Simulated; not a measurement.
## Electronic structure of TiSi in real space

```yaml
crystal:
  lattice:
    - [-0.02674, 0.00000, -4.27896]
    - [0.00000, 3.61339, 0.00000]
    - [3.79895, 0.00000, 0.02374]
  atoms:
    - { symbol: Ti, position: [0.95516, 0.00000, 0.00000] }
    - { symbol: Ti, position: [0.45516, 0.50000, 0.00000] }
    - { symbol: Si, position: [0.94334, 0.50000, 0.50000] }
    - { symbol: Si, position: [0.44334, 0.00000, 0.50000] }
```

Space group Cm; a structure from a database of computed crystals, not necessarily the ambient phase; changed on purpose from its base cell (strain +0.0125 x Voigt [0, 0, 0, 0, 1, 0], atoms carried along); computed pressure about −4 GPa in this cell; computed without spin polarisation.

Theory: DFT PBEsol, scalar-relativistic, plane waves, PAW.

In a PAW calculation such maps are meaningful between the atoms, not at the nuclei.

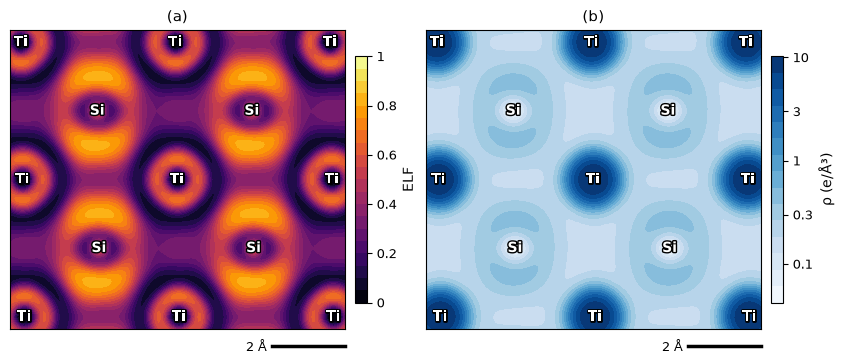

Figure 1. (a) ELF; (b) valence pseudo-density on the (010) plane of the conventional cell.

### Describe what can be read from this map.

The section cuts through Ti and Si sites.
Ti–Si (2.81 Å): ρ at the midpoint is about 0.24 e/Å³; the ELF peaks at about 0.70 in the valence shell of Si, 0.9 Å from its nucleus, and is about 0.35 at the midpoint.
Ti–Si (2.88 Å): the density is about 0.22 e/Å³ at the midpoint; the ELF peaks at about 0.70 in the valence shell of Si, 1.0 Å from its nucleus, and is about 0.35 at the midpoint.
Between the atoms the lowest density in this plane is 0.16 e/Å³.
The features right at Ti lie inside the PAW spheres, where the map follows smoothed inner orbitals and isn't to be read closely.

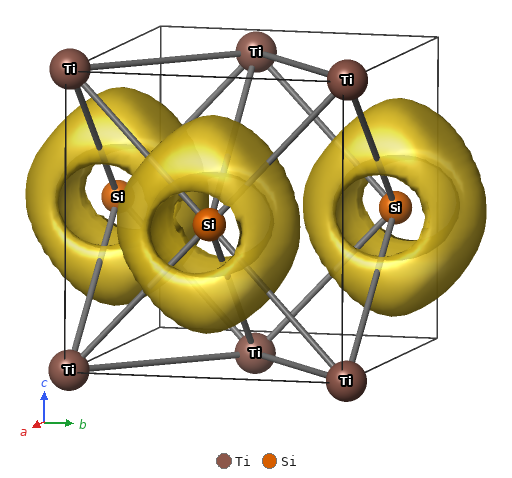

Figure 2. Isosurface of the electron localisation function at 0.65 (yellow), seen slightly off an axis. Core shells and regions of very low density are left out. Sticks mark near contacts.

### Where are the electrons localised?

At this value the surface marks out two regions wrapped around Si (the valence shell of each), counted in one cell of 4 atoms. Any copies at cell faces, edges or corners count once.


Ti–Si (2.62 Å): the ELF peaks at about 0.75 in the valence shell of Si, 0.9 Å from its nucleus, and is about 0.40 at the midpoint. Ti–Ti (2.80 Å): the ELF is about 0.30 at the midpoint.

### Metal or insulator at this level of theory?

It has no gap at the Fermi level at this level of theory.

The PBEsol single point behind this (2 atoms in its input) took 50 s of wall time on one thread of Arm Neoverse V1, with a peak memory of 0.7 GiB. The command was `dft run input.yaml --threads 1 --pin off --max-ram 2560MiB --backend cpu --events-out ev --progress --plain --runs-dir out`. The host was shared, and the program was a development build.
